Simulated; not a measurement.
# BaAs2Pd2: elastic constants

The task, for BaAs2Pd2: relax the cell, tighten the relaxation for response calculations and get the elastic tensor.

Method: DFT PBEsol, scalar-relativistic, plane waves, PAW.

**Measured values to compare with.**

From “Superconducting and Normal State Properties of APd2As2 (A = Ca, Sr, Ba) Single Crystals”, 2013, arxiv:1304.7148, for a bulk crystal of BaAs2Pd2: debye temperature 248 ± 1 K; lattice constant a 4.3438 ± 0.0002 Å; lattice constant c 5.7536 ± 0.0002 Å.

How close the calculation comes is told below.

**1. The structure to begin with**

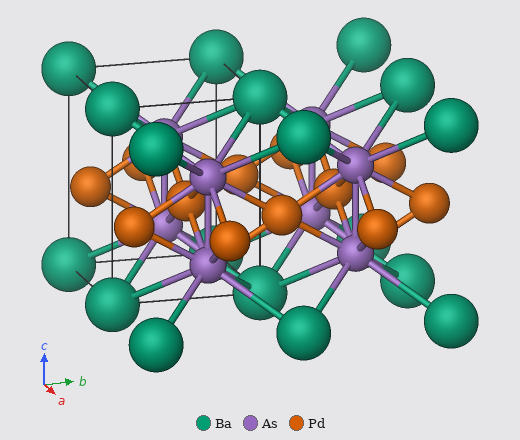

Start, viewed slightly off an axis; barium teal, arsenic purple, palladium orange. 2×2×1 cells are drawn. Atoms on the faces are drawn again on the opposite ones.

Coordinates:

```
Ba As Pd
1.0
     4.37614    0.00000    0.00000
     0.00000    4.37614    0.00000
     0.00000    0.00000    5.78548
Ba As Pd
1 2 2
Cartesian
  0.0000 0.0000 0.0000
  2.1881 2.1881 4.1928
  2.1881 2.1881 1.5927
  2.1881 0.0000 2.8927
  0.0000 2.1881 2.8927
```

Source of the structure: the Materials Project (structure only).

**2. Quick check of gap, pressure and forces**

Input file input.yaml:

```yaml
crystal:
  lattice:
    - [4.37614244, 0.0, 0.0]
    - [0.0, 4.37614244, 0.0]
    - [0.0, 0.0, 5.78547594]
  atoms:
    - { symbol: Ba, position: [0.0, 0.0, 0.0] }
    - { symbol: As, position: [0.5, 0.5, 0.72470684] }
    - { symbol: As, position: [0.5, 0.5, 0.27529316] }
    - { symbol: Pd, position: [0.5, 0.0, 0.5] }
    - { symbol: Pd, position: [0.0, 0.5, 0.5] }
basis:
  ecutwfc: 420
kpoints:
  mp_grid: { grid: [4, 4, 4] }
hamiltonian:
  xc: pbesol
scf:
  occupations: { method: gaussian, width: 0.1 }
output:
  forces: true
  stress: true
  eigenvalues: true
```

On the command line:

```console
$ dft run input.yaml --threads 2 --pin off --max-ram 5120MiB --backend cpu --events-out ev --progress --plain --runs-dir out
```

Log, shortened:

```text
[...]
SCF converged after 9 iterations
Free energy (F): -29305.640892 eV
[...]
E sigma→0 (E₀):  -29305.629469 eV
Entropy (-TS):   -0.022845 eV (-4.569 meV/atom)
Fermi energy:    12.627045 eV
[...]
--- Forces (eV/Å), atoms counted from 1 ---
  atom   1  Ba    -0.00000000    -0.00000000     0.00000000
  atom   2  As     0.00000000     0.00000000     0.27788581
  atom   3  As     0.00000000     0.00000000    -0.27788581
  atom   4  Pd    -0.00000000    -0.00000000     0.00000000
  atom   5  Pd     0.00000000     0.00000000     0.00000000
[...]
--- Stress (GPa, compression-positive) ---
       -1.591399       0.000000       0.000000
        0.000000      -1.591399       0.000000
        0.000000       0.000000      -1.824785
  P = ⅓ Tr σ = -1.6692 GPa (-16.692 kbar)
--- Band table (eV; the first three rows and the last of 18) ---
[...]
```

Wall time 8.5 s (2 threads of Intel Xeon at 2.50GHz (Skylake/Cascade Lake), shared host); peak memory 0.46 GiB.

The probe gives pressure -1.7 GPa, largest force 0.28 eV/Å, gap on this mesh none (metal). The gap decides the next run's mesh: 8×8×6 points.

(Part 1 of 4 ends here.)
